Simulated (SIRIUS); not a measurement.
**Au: 7 runs along one coordinate**

System: Au (Fm-3m, 1 atom in the cell).
Method: Kohn-Sham DFT of a periodic cell, PBEsol, dojo-sr-pbesol-0.4.1-standard, no spin polarisation (SIRIUS 7.10.0).

The 7 runs differ only in the geometry, by an even scaling of the cell at fixed fractional positions. The structure derives from an entry of the Crystallography Open Database.

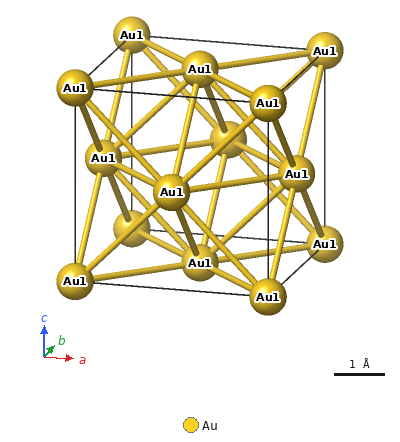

Figure 1. The structure of run 4 (ball-and-stick view of the cell 4 times as large as that of the calculation, set on its symmetry axes, seen slightly off an axis; atoms are numbered from 1 in the order of the input).

### Input of run 4
```
{
  "control": {
    "processing_unit": "cpu",
    "verbosity": 2,
    "num_bands_to_print": 17,
    "print_forces": true,
    "print_stress": true
  },
  "parameters": {
    "electronic_structure_method": "pseudopotential",
    "xc_functionals": ["XC_GGA_X_PBE_SOL", "XC_GGA_C_PBE_SOL"],
    "gk_cutoff": 8.8,
    "pw_cutoff": 17.6,
    "ngridk": [11, 11, 11],
    "shiftk": [0, 0, 0],
    "smearing": "fermi_dirac",
    "smearing_width": 0.0018374661,
    "num_bands": 17,
    "num_mag_dims": 0,
    "num_dft_iter": 100,
    "energy_tol": 1e-08,
    "density_tol": 1e-06
  },
  "iterative_solver": {
    "type": "davidson",
    "min_tolerance": 1e-09,
    "tolerance_scale": [0.1, 0.25]
  },
  "mixer": {
    "type": "anderson",
    "beta": 0.7,
    "max_history": 8
  },
  "settings": {
    "tol_ne": 1e-10,
    "pseudo_grid_cutoff": 6.5
  },
  "unit_cell": {
    "lattice_vectors": [
      [0.0, 3.845592663613, 3.845592663613],
      [3.845592663613, 0.0, 3.845592663613],
      [3.845592663613, 3.845592663613, 0.0]
    ],
    "atom_coordinate_units": "lattice",
    "atom_types": ["Au"],
    "atom_files": {
      "Au": "Au.json"
    },
    "atoms": {
      "Au": [
        [0.0, 0.0, 0.0]
      ]
    }
  }
}
```

Command:
```bash
upf_to_json Au.upf
OMP_NUM_THREADS=1 sirius.scf --input=sirius.json --output=out.json --task=0
```

Lattice vectors (Å) and fractional positions of run 4:
```
   0.000000    2.035000    2.035000
   2.035000    0.000000    2.035000
   2.035000    2.035000    0.000000
Au  0.000000  0.000000  0.000000
```

Run 6 has the same physical settings and fractional positions; its lattice vectors (Å) are:
```
   0.000000    2.061779    2.061779
   2.061779    0.000000    2.061779
   2.061779    2.061779    0.000000
```

### Results, with one run withheld

```tsv
run	volume per atom (Å³)	free energy per atom, from the lowest run given (meV)	pressure (GPa)
1	15.843	47.85	14.77
2	16.181	22.24	9.67
3	16.518	6.71	5.19
4	16.855	0.00	1.26
5	17.192	1.03	−2.18
6	17.529	?	?
7	17.866	22.56	−7.81
```

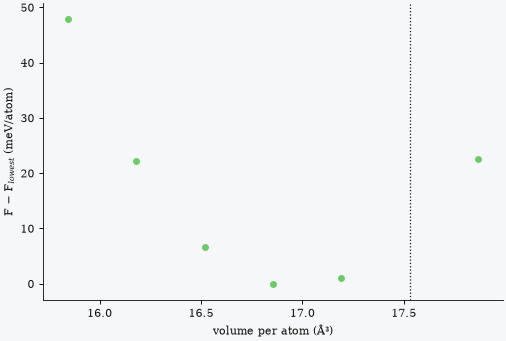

Figure 2. Free energy per atom of the runs given; the dotted line marks run 6.

What should run 6 give?

A cubic polynomial in V^(−2/3) (the Birch–Murnaghan form), fitted to the 6 runs given, misses them by at most 0.01 meV per atom. With x = V^(−2/3) − 0.15293 Å⁻², it reads F = 1.6937 + 2837.3 x + 9.3911e+05 x² + 4.7611e+06 x³ (meV per atom). At run 6 it gives 8.82 meV per atom, and the run itself gives 8.84. The slope of the fit gives a pressure −dF/dV of −5.18 GPa there, and the run prints −5.19 GPa. The fit has its minimum at 16.975 Å³ per atom, where V d²F/dV² gives 176 GPa: the bulk modulus at this level, since symmetry fixes the shape and the positions.

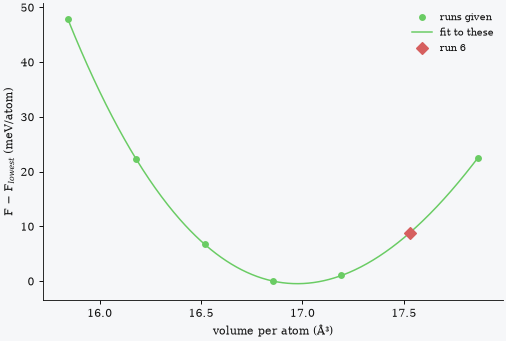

Figure 3. The fit and the withheld run.

### Some lines of the output (run 6)
```
[...]
[find] Free energy (E-TS)             :    -147.42227911 (Ha),    -294.84455822 (Ry)
[find] Efermi                         :       0.72619192
[find] Total energy                   :    -147.42224006 (Ha),    -294.84448012 (Ry)
[find] Free energy (E-TS)             :    -147.42227921 (Ha),    -294.84455842 (Ry)
[find] Efermi                         :       0.72614727
[find] Total energy                   :    -147.42224005 (Ha),    -294.84448009 (Ry)
[find] Free energy (E-TS)             :    -147.42227927 (Ha),    -294.84455854 (Ry)
[find] Efermi                         :       0.72617390
[find] Total energy                   :    -147.42224005 (Ha),    -294.84448010 (Ry)
[find] Efermi                         :       0.72617331
[find] Total energy                   :    -147.42224004 (Ha),    -294.84448009 (Ry)
[find] Efermi                         :       0.72617522
[find] Efermi                         :       0.72617504
[find] Efermi                         :       0.72617518
```

Notes: Spin–orbit coupling is left out, which matters for Au.

Cost: 7 timed runs behind this (PBEsol single point) took 17 to 24 s of wall time each (median 23 s), on one thread of Arm Neoverse V2. The hosts were shared with other jobs, which can slow a run.
